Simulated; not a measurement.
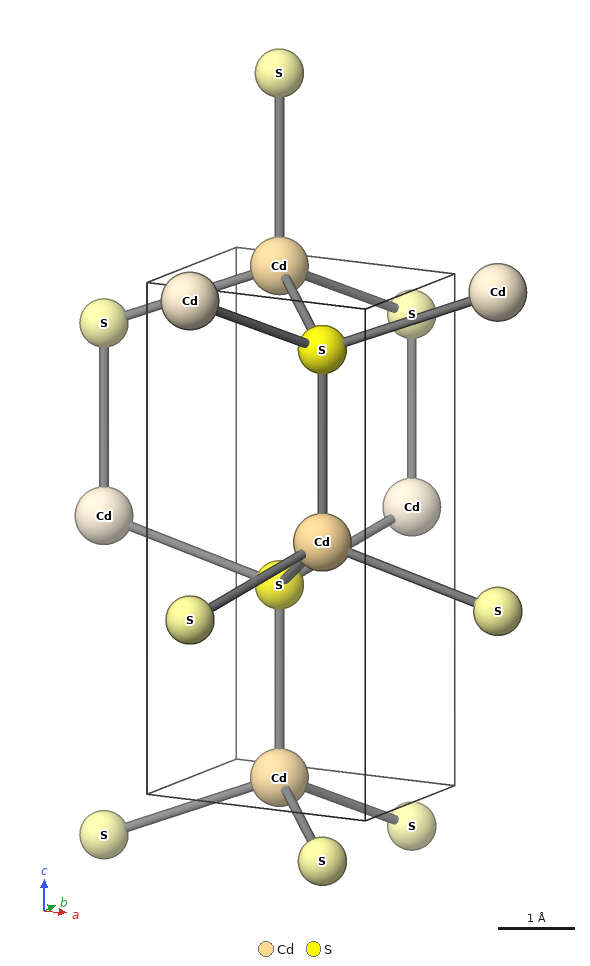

Structure drawing (ball-and-stick), viewed slightly off an axis. The parallelepiped is the conventional unit cell. Atoms just outside the outline that bond to atoms inside are added, in fainter colours.

CdS, wurtzite, space group P6_3mc (No. 186), a = 4.197 Å, b = 4.197 Å, c = 6.828 Å, α = 90.00°, β = 90.00°, γ = 120.00°. The initial geometry was a structure as deposited in the Crystallography Open Database. Earlier steps of the study, as a rule a relaxation of our own, may have changed the cell and positions, so they can lie some per cent off the listed ones. It went into a calculation with the program.

This one geometry was computed with an electronic-structure code (DFT, plane waves, PAW) at three levels of theory: PBEsol, PBE and HSE06.

Which level gives the highest pressure at this volume, and what does that say about its equilibrium volume?

Highest: PBE (0.0 GPa), which points to the largest equilibrium volume. Lowest, with the smallest volume: PBEsol (-2.9 GPa). Levels within 0.5 GPa of each other can't be told apart.

How does the band gap change with the level of theory?

PBEsol: a gap of 0.98 eV, direct; PBE: a gap of 1.11 eV, direct; HSE06: a gap of 2.12 eV, direct.

Collect the results in a table.

| level | cutoff (eV) | k-mesh of the run's cell | gap (eV) | pressure (GPa) |
| --- | --- | --- | --- | --- |
| PBEsol | 420 | 12×12×4 | 0.98 | -2.9 |
| PBE | 420 | 12×12×4 | 1.11 | 0.0 |
| HSE06 | 420 | 6×6×4 | 2.12 | -1.2 |

Gaps are taken on the k-mesh or band path of each run.

Wall-clock times with 4 atoms in the input: PBEsol single point, 3.6 min on one thread of Intel Xeon at 2.5 GHz (Skylake/Cascade Lake); PBE single point, 3.9 min on one thread of Intel Xeon at 2.5 GHz (Skylake/Cascade Lake); HSE06 single point, 15 min on one thread of Intel Xeon Platinum 8488C (Sapphire Rapids). The times give a sense of scale, and aren't a controlled comparison. The hosts were shared, so the times are rough. The program was a development build.
